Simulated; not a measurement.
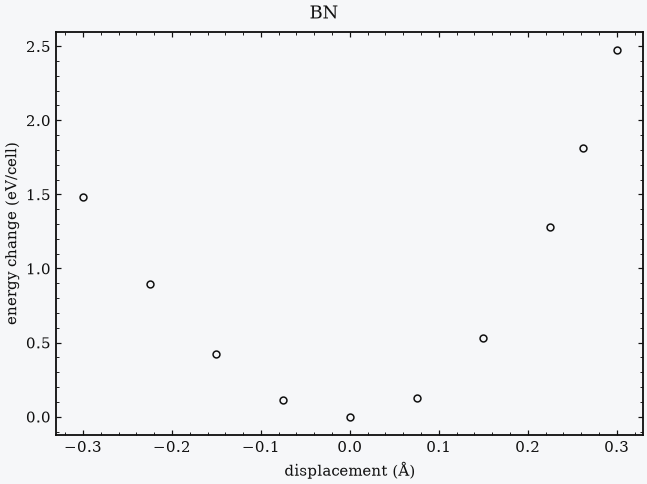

The picture above shows the energy change against displacement for BN, space group R3m (No. 160).

Cell as given: a = 3.669 Å, b = 3.669 Å, c = 3.669 Å, α = 39.87°, β = 39.87°, γ = 39.87°; 2 atoms.

How it was computed, with an electronic-structure code: all atoms of one element of a crystal moved along a line, all else fixed, by plane-wave density functional theory with PAW datasets, free energies less that of the undisturbed cell; scalar-relativistic. Level: PBEsol, no spin polarisation.

- wave cutoff: 420 eV
- k mesh: 12×12×12
- occupations: Gaussian
- smearing width: 0.05 eV
- k shift: (0, 0, 0) (mesh steps)
- start: as given
- moved element: N
- direction: (0.7071, 0.7071, 0) (Cartesian unit vector)

Give the values behind the plot as a table.

| displacement (Å) | energy change (eV/cell) |
| --- | --- |
| −0.3000 | 1.48 |
| −0.2250 | 0.89 |
| −0.1500 | 0.42 |
| −0.0750 | 0.11 |
| 0.0000 | 0.00 |
| 0.0750 | 0.12 |
| 0.1500 | 0.53 |
| 0.2250 | 1.28 |
| 0.2625 | 1.81 |
| 0.3000 | 2.47 |

Limits of the calculation: reference crystal is not relaxed.

Time and hardware: 9 of the runs behind this (PBEsol single point; inputs of 2 atoms) took 1 to 9.3 s of wall time each (median 9.1 s), on 1 to 2 threads of AMD EPYC 9R45 (Zen 5), where recorded. Some hosts were shared, so the times are rough. The program was a development build.
